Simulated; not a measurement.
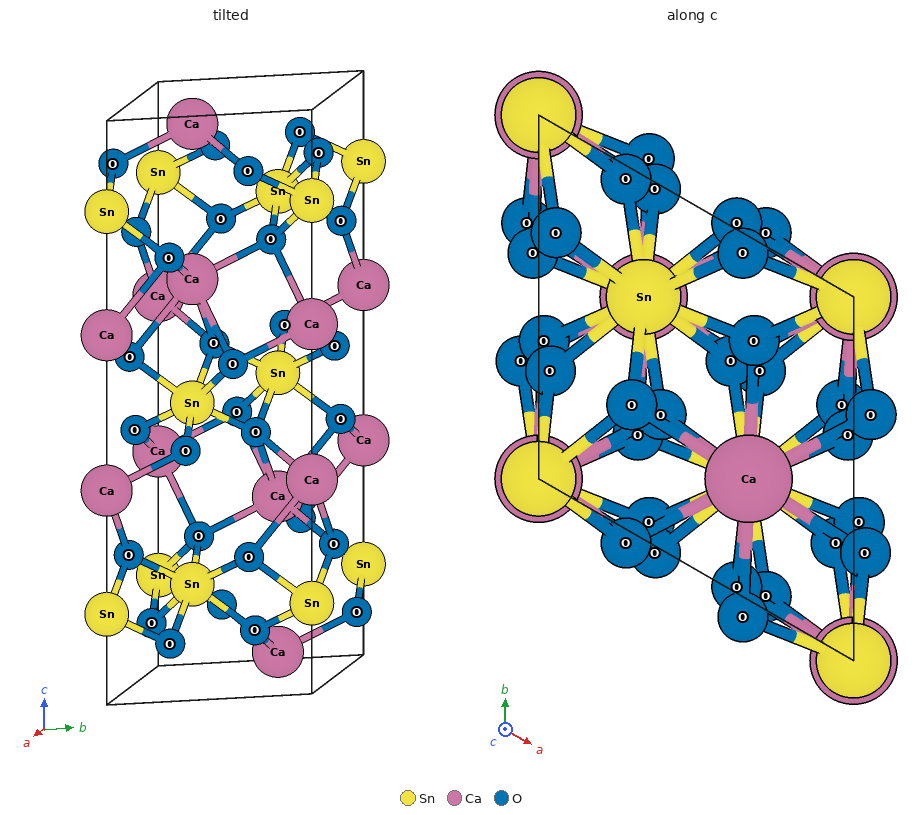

We look at a ball-and-stick model of the crystal slightly off an axis and along the c axis. Atoms at the boundary of the conventional unit cell (the box) are drawn once for each face, edge or corner they touch. Cell: a = 5.56 Å, b = 5.56 Å, c = 15.48 Å, α = 90.00°, β = 90.00°, γ = 120.00°.

The picture shows a structure as deposited in the Crystallography Open Database, scaled to 103.8 % of the listed volume; the geometry isn't optimised. It was run through an electronic-structure code as a DFT input.

Question: Describe the crystal.

Answer: The material is CaSnO3. Its lattice is rhombohedral (trigonal R), its space group R-3 (No. 148). It has 30 atoms to the cell (6 Ca, 6 Sn, 18 O). Each Sn is bonded to six O in a distorted octahedral arrangement at about 2.0 to 2.1 Å. Ca bonds to six O at about 2.3 to 2.6 Å. The coordination shell of O holds two Sn and two Ca (about 2.0 to 2.1 Å to Sn, 2.3 to 2.6 Å to Ca). With all bonds counted the structure is a three-dimensional framework. Leaving out the bonds to Ca, what remains is SnO3 layers parallel to (001).

All computed values are from DFT, PAW plane waves, PBE. Settings: an energy cutoff of 420 eV, k-points about 0.23 Å⁻¹ apart, Gaussian smearing of 0.18 eV, no spin polarisation.

Question: Metal or not?

Answer: An insulator at this level, with a gap of 3.12 eV on the k-mesh.

Question: Give the Bader charge of each element.

Answer: Ca +1.57 e; Sn +2.43 e; O -1.33 e.

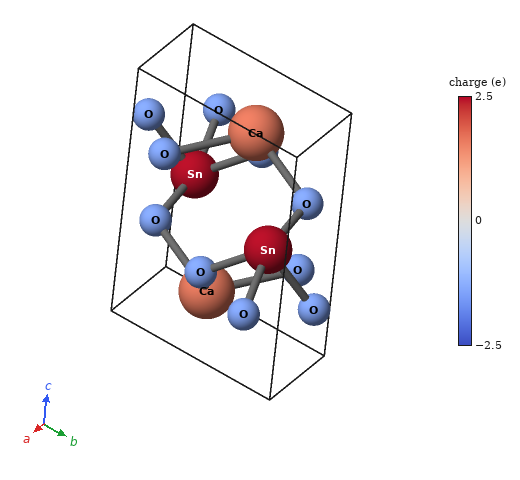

The atoms coloured by those charges. The run's cell of 10 atoms is drawn, so axes and origin can differ from the first picture.

Question: Is this the optimised geometry for these settings?

Answer: No. The largest force is 1.60 eV/Å, on O. The pressure is 4.7 GPa, so the cell would expand.

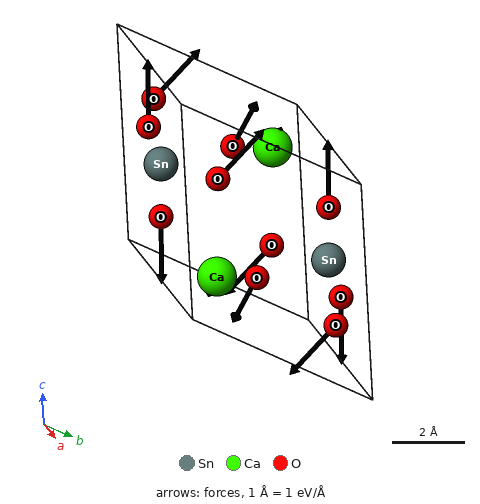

The forces as arrows. The run's cell of 10 atoms is drawn, so axes and origin can differ from the first picture.

Timing: the run behind this (10 atoms in its input) needed 79 s of wall time on one thread (processor not recorded). The program was a development build.
